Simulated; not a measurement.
**Sr: density, localisation and related maps**

```
Sr
1.0
     6.04386    0.00000    0.00000
     0.00000    6.04386    0.00000
     0.00000    0.00000    6.04386
Sr
4
Direct
  0.00000 0.00000 0.00000
  0.50000 0.50000 0.00000
  0.50000 0.00000 0.50000
  0.00000 0.50000 0.50000
```

Space group Fm-3m.

Method: Kohn-Sham DFT of a periodic cell, PBE0, built-in PAW.

The density is the valence pseudo-density of a PAW calculation; it isn't the true density close to the nuclei.

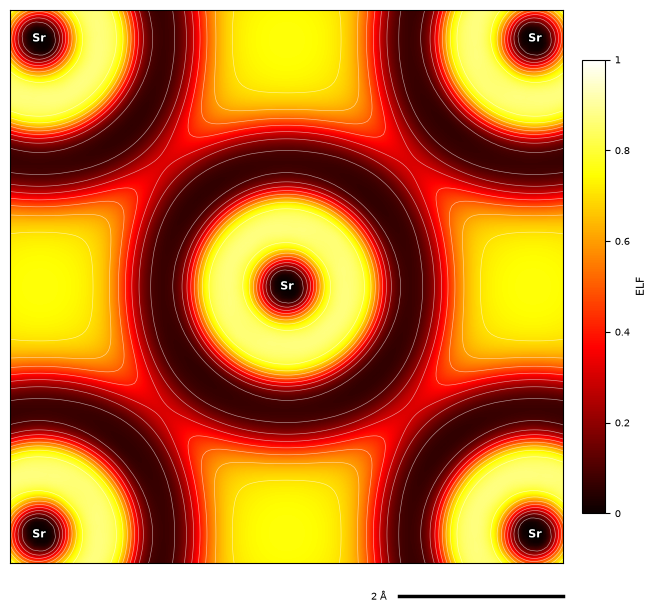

Figure 1. ELF on the (010) plane of the conventional cell.

> Read the bonding off the picture.

- Atoms in the plane: Sr.
- Sr–Sr (4.27 Å): the ELF is about 0.30 at the midpoint (no shared electron pair shows on this line).
- The ELF has a maximum of about 0.75 in the space between the atoms, 3.0 Å from six Sr atoms, on no atom or two-centre bond.
- The features right at Sr lie inside the PAW spheres, where the map follows smoothed inner orbitals and isn't to be read closely.

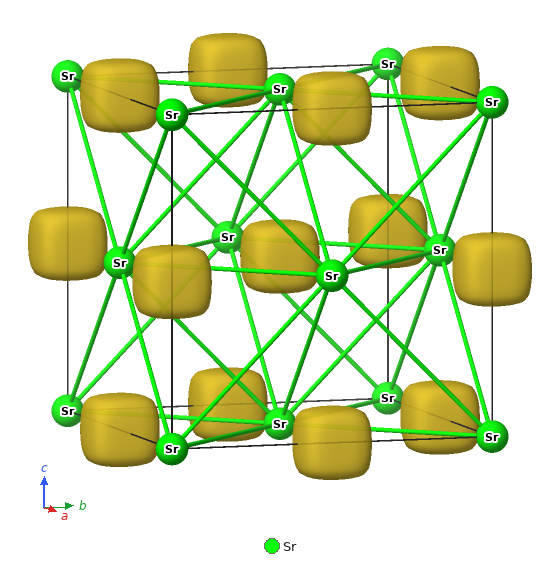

Figure 2. Isosurface of the ELF at 0.7 (yellow), seen slightly off an axis. Only the valence region is drawn (cores and ρ < 0.01 e/Å³ removed). Sticks mark near contacts.

> Identify the bonds, lone pairs and shells in this picture.

The surface consists of four pockets between the atoms, centred on no nucleus (multi-centre or interstitial), counted in one cell of 4 atoms. Any copies at cell faces, edges or corners count once. There are no localised bonds or lone pairs at this value.

> Does the calculation make it a metal, or give it a gap?

It has no gap at the Fermi level in this calculation.

Run time: the PBE0 single point behind this needed 16 s on one NVIDIA H100 GPU, with 2 threads of AMD EPYC 7R13 (Zen 3). The host was shared with other jobs. The program was a development build.
